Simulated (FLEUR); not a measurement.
System: Ti (space group Im-3m).

Calculation (FLEUR MaX-R8.1 (later development tree)): all-electron LAPW DFT, no spin polarisation; energies at scaled volumes of the given cell, shape and fractions fixed, counted from the fit's minimum, third-order Birch-Murnaghan fit. All runs: no spin polarisation.

- k mesh: 11×11×11
- occupations: Fermi–Dirac
- smearing width: 0.05 eV
- potentials: all electron

What does the calculation give for the energy against volume, with one curve for each functional? The cases: SCAN; PBE.

The fitted equilibrium volumes, smallest first, are SCAN 16.993, PBE 17.243 Å³/atom. The fitted bulk moduli, smallest first, are PBE 106.7, SCAN 109.7 GPa.

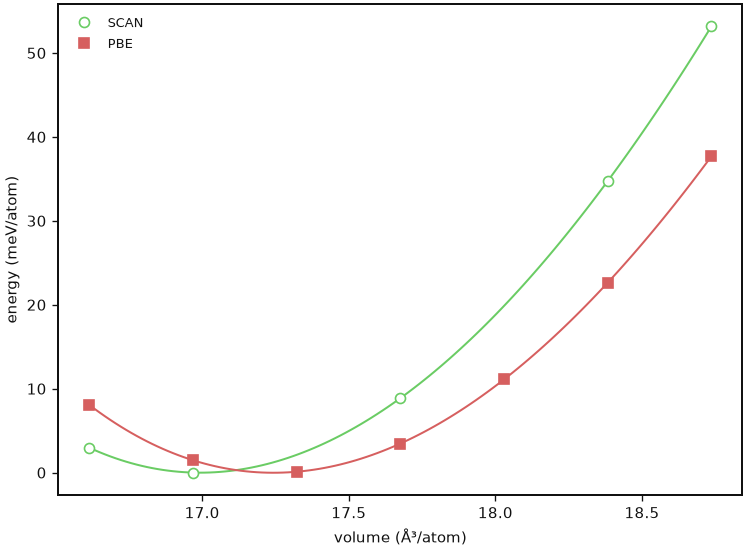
